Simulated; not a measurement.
System: Sn₂Pt, space group Fm-3m (No. 225).

The given structure:
```yaml
crystal:
  lattice:
    - [0.00000, 3.20408, 3.20408]
    - [3.20408, 0.00000, 3.20408]
    - [3.20408, 3.20408, 0.00000]
  atoms:
    - { symbol: Sn, position: [0.25000, 0.25000, 0.25000] }
    - { symbol: Sn, position: [0.75000, 0.75000, 0.75000] }
    - { symbol: Pt, position: [0.00000, 0.00000, 0.00000] }
```

One of the inputs:
```
crystal:
  lattice:
    - [0.0, 3.2040801406, 3.2040801406]
    - [3.2040801406, 0.0, 3.2040801406]
    - [3.2040801406, 3.2040801406, 0.0]
  atoms:
    - { symbol: Sn, position: [0.25, 0.25, 0.25] }
    - { symbol: Sn, position: [0.75, 0.75, 0.75] }
    - { symbol: Pt, position: [0.0, 0.0, 0.0] }
basis:
  ecutwfc: 420
kpoints:
  mp_grid: { grid: [12, 12, 12] }
hamiltonian:
  xc: lda
scf:
  occupations: { method: fermi_dirac, width: 0.15 }
output:
  eigenvalues: true
phonons:
  method: dfpt
  eigenvectors: true
```

Launched with:
```bash
dft run input.yaml --threads 1 --pin off --max-ram 3072MiB --backend cpu --events-out ev --progress --plain --runs-dir out
```

Computed with an electronic-structure code: mode Grüneisen parameters, minus d ln(frequency) over d ln(volume), from cells at 0.98 and 1.02 times the rest volume with shape and atoms relaxed, modes matched by rank; plane waves with PAW datasets, Γ-centred k mesh. Level: LDA, no spin polarisation.

wave cutoff 420 eV; k mesh 12×12×12; occupations Fermi–Dirac; smearing width 0.15 eV; phonon method linear response; q mesh 1×1×1.

What does the calculation give for the mode Grüneisen parameters against frequency?

They run from 2.12 to 2.52; none is negative, so every mode shown stiffens under compression.

| at | frequency (cm⁻¹) | γ |
| --- | --- | --- |
| (0 0 0) | 133.8 | 2.52 |
| (0 0 0) | 133.8 | 2.52 |
| (0 0 0) | 133.8 | 2.52 |
| (0 0 0) | 145.1 | 2.12 |
| (0 0 0) | 145.1 | 2.12 |
| (0 0 0) | 145.1 | 2.12 |

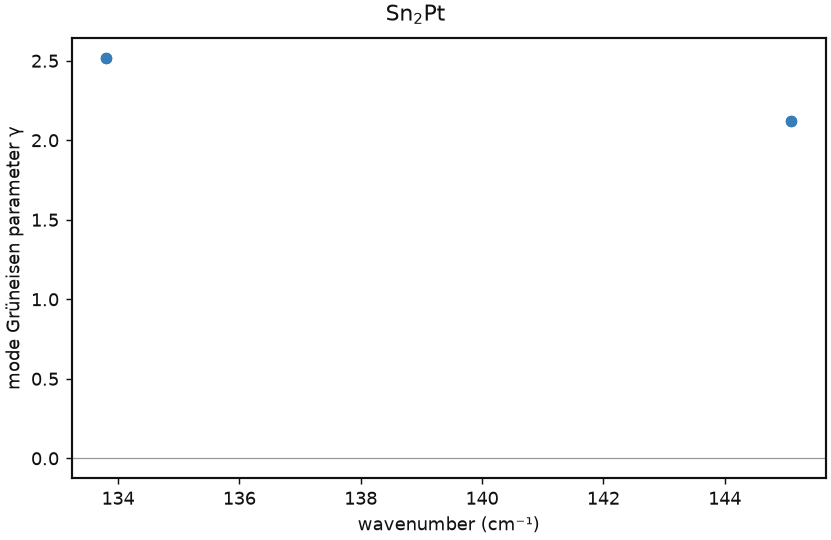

Limits of the calculation: metal sensitive to the k mesh.

Wall time of the runs: LDA single point (2 runs, 3 atoms), 5.5 to 5.8 s each; LDA cell relaxation (3 atoms), 26 s; LDA phonon run (3 runs), 76 to 85 s each. They ran on one thread of Arm Neoverse V2. Each time covers all that its run computed. The hosts were shared with other jobs. The program was a development build.
